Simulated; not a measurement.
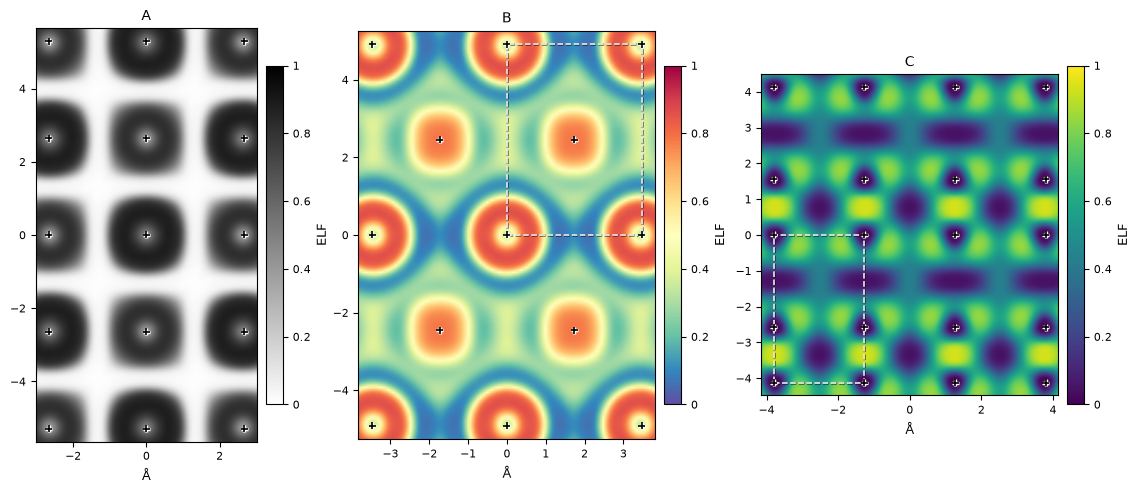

The electron localisation function of 3 systems, each on a plane through atoms (crosses mark nuclei in the plane).

Theory: DFT, PBEsol, PAW with the program's default frozen-core files, scalar-relativistic.

System 1: KF, the (110) plane of the conventional cell. Space group I4/mmm; changed on purpose from its base cell (equal xx and yy strain of -1 %, PAW files).

```xyz
4
Lattice="2.6468 -2.6468 0.0000 2.6468 2.6468 0.0000 0.0000 0.0000 5.3470" Properties=species:S:1:pos:R:3 pbc="T T T"
K     0.0000    0.0000    0.0000
K     2.6468    0.0000    2.6735
F     2.6468    0.0000    0.0000
F     0.0000    0.0000    2.6735
```

System 2: YRh, the (011) plane of the conventional cell. Space group Pm-3m; computed pressure about −8 GPa in this cell; computed without spin polarisation.

System 3: C, the (010) plane of the conventional cell. Space group P6₃/mmc; computed pressure about −8 GPa in this cell.

### Match each panel to its system.

Panel A is system 1, KF: the plane holds K and F. K–F (2.65 Å): the ELF is about 0.05 at the midpoint (a closed-shell, largely ionic contact). Panel B is system 2, YRh: the plane holds Y and Rh. Y–Rh (3.01 Å): the ELF is about 0.20 at the midpoint: no shared electron pair shows on this line. Panel C is system 3, C: the plane holds C. C–C (1.55 Å): the ELF peaks at about 0.95 between the atoms; a shared electron pair.

Timing: 3 timed runs behind this (inputs of 2 to 4 atoms) took 3 to 4.1 s of wall time each, on one thread of Arm Neoverse V1 or Arm Neoverse V2. Launch command of the longest: `dft run input.yaml --threads 1 --pin off --max-ram 3072MiB --backend cpu --events-out ev --progress --plain --runs-dir out`. The hosts were shared, so the times are rough. The program was a development build.
